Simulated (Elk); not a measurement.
System: Al (space group Fm-3m).

Calculation (Elk 11.2.3 (patched build)): all-electron LAPW DFT, no spin polarisation; energies at scaled volumes of the given cell, shape and fractions fixed, counted from the fit's minimum, third-order Birch-Murnaghan fit. All runs: no spin polarisation.

k mesh 11×11×11; occupations Fermi–Dirac; smearing width 0.05 eV; potentials APW+lo converged.

What does the calculation give for the energy against volume, with one curve for each functional? The cases: PBEsol; LDA.

The fitted equilibrium volumes, smallest first, are LDA 15.830, PBEsol 16.204 Å³/atom. The fitted bulk moduli, smallest first, are PBEsol 83.1, LDA 85.2 GPa.

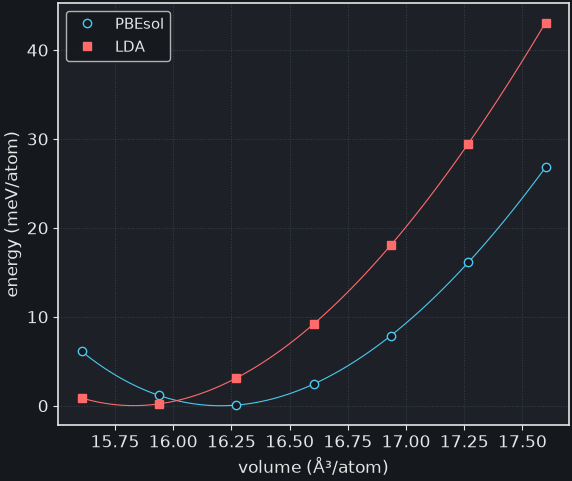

Wall time of the runs: PBEsol single point, 54 s; LDA equation of state, 54 s. They ran on 4 threads of Arm Neoverse V1. This isn't a like-for-like benchmark. The hosts were shared with other jobs, which can slow a run.
